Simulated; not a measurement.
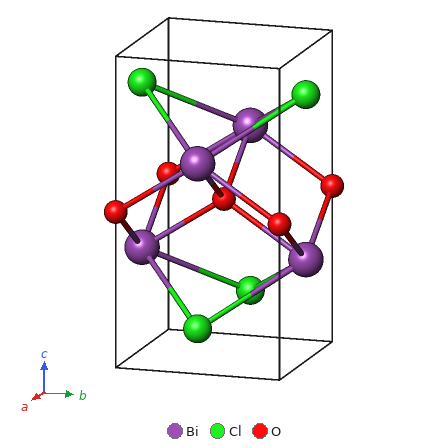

System: BiClO, space group P4/nmm (No. 129). The picture shows the conventional cell.

Input of the run:
```
crystal:
  lattice:
    - [3.8507655954, 0.0, 0.0]
    - [0.0, 3.8507655954, 0.0]
    - [0.0, 0.0, 7.1681285514]
  atoms:
    - { symbol: Bi, position: [0.5, 0.0, 0.3252958546] }
    - { symbol: Bi, position: [0.0, 0.5, 0.6747041454] }
    - { symbol: Cl, position: [0.0, 0.5, 0.1448653631] }
    - { symbol: Cl, position: [0.5, 0.0, 0.8551346369] }
    - { symbol: O, position: [0.0, 0.0, 0.5] }
    - { symbol: O, position: [0.5, 0.5, 0.5] }
basis:
  ecutwfc: 420
kpoints:
  mp_grid: { grid: [6, 6, 4] }
hamiltonian:
  xc: lda
scf:
  occupations: { method: fixed }
output:
  eigenvalues: true
phonons:
  method: dfpt
  dielectric: true
  rigid_motions: translations
  raman: true
  eigenvectors: true
```

Run as:
```bash
dft run input.yaml --threads 2 --pin off --max-ram 6144MiB --backend cpu --events-out ev --progress --plain --runs-dir out
```

How it was computed, with an electronic-structure code: optical phonons of an insulator on the approach to the zone centre along x, y and z with the field of polar modes, imaginary frequencies are negative; plane waves with PAW datasets. Level: LDA, no spin polarisation.

- wave cutoff: 420 eV
- k mesh: 6×6×4
- occupations: fixed
- pressure: 0 GPa

Predict the polar optical modes, transverse and longitudinal, for each direction of approach to the zone centre.

Along x the polar lines lie at 101.4, 133.4, 175.2, 302.4, 445.2, 476.4 cm⁻¹; along y the polar lines lie at 101.4, 133.4, 175.2, 302.4, 445.2, 476.4 cm⁻¹; along z the polar lines lie at 101.4, 190.1, 302.4, 533.0 cm⁻¹ (lines above 2 % of the strongest).

| at | frequency (cm⁻¹) | degeneracy | dipole strength ((D/Å)²/amu) |
| --- | --- | --- | --- |
| x | 75.7 | 2 | 0 |
| x | 101.4 | 1 | 16.1 |
| x | 133.4 | 1 | 6.46 |
| x | 150.1 | 1 | 0 |
| x | 156.5 | 2 | 0 |
| x | 175.2 | 1 | 2.53 |
| x | 197.6 | 1 | 0 |
| x | 302.4 | 1 | 27.3 |
| x | 402.7 | 1 | 0 |
| x | 445.2 | 1 | 40.9 |
| x | 452.6 | 2 | 0 |
| x | 476.4 | 1 | 14.4 |
| y | 75.7 | 2 | 0 |
| y | 101.4 | 1 | 16.1 |
| y | 133.4 | 1 | 6.46 |
| y | 150.1 | 1 | 0 |
| y | 156.5 | 2 | 0 |
| y | 175.2 | 1 | 2.53 |
| y | 197.6 | 1 | 0 |
| y | 302.4 | 1 | 27.3 |
| y | 402.7 | 1 | 0 |
| y | 445.2 | 1 | 40.9 |
| y | 452.6 | 2 | 0 |
| y | 476.4 | 1 | 14.4 |
| z | 75.7 | 2 | 0 |
| z | 101.4 | 2 | 32.3 |
| z | 150.1 | 1 | 0 |
| z | 156.5 | 2 | 0 |
| z | 190.1 | 1 | 3.91 |
| z | 197.6 | 1 | 0 |
| z | 302.4 | 2 | 54.5 |
| z | 402.7 | 1 | 0 |
| z | 452.6 | 2 | 0 |
| z | 533.0 | 1 | 17 |

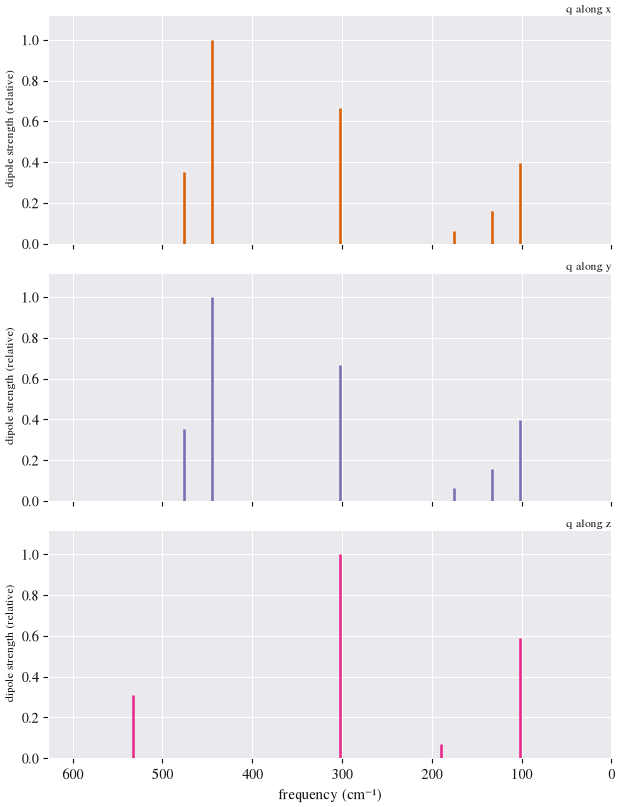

Each panel is scaled to its strongest line.

Timing: the LDA phonon run behind this needed 18 min of wall time on 2 threads of Intel Xeon at 2.5 GHz (Skylake/Cascade Lake), with a peak memory of 1.5 GiB. The host was shared, and the program was a development build.
